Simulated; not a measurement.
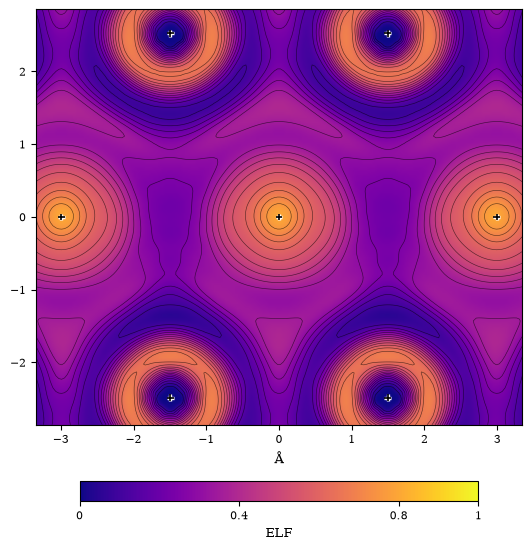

The electron localisation function on a plane through atoms (crosses mark nuclei in the plane).

Computed with Kohn-Sham DFT of a periodic cell, r2SCAN, built-in PAW.

Candidates:
A. MgO2, a = 3.19 Å, b = 3.19 Å, c = 10.41 Å, α = 90.00°, β = 90.00°, γ = 120.00°. Space group R-3m; a cell that goes back to a database of computed crystals (as listed there, or changed since), not necessarily the ambient phase; computed pressure about −3 GPa in this cell.
B. TiAu, a = 4.68 Å, b = 2.99 Å, c = 5.01 Å, α = 90.00°, β = 90.00°, γ = 90.00°. Space group Pmma; a cell that goes back to a database of computed crystals (as listed there, or changed since), not necessarily the ambient phase; not relaxed (largest force 0.4 eV/Å); computed pressure about −8 GPa in this cell.

> Which system is this?

Candidate B: TiAu on the (100) plane of the conventional cell, which holds Au and Ti. Ti–Au (2.94 Å): the ELF is about 0.35 at the midpoint.

Timing: of two timed runs behind this (r2SCAN single point; inputs of 3 to 4 atoms), the shorter took 3.5 s of wall time and the longer 13 s, on 2 threads of AMD EPYC 7R43 (Zen 3). The hosts were shared, and the program was a development build.
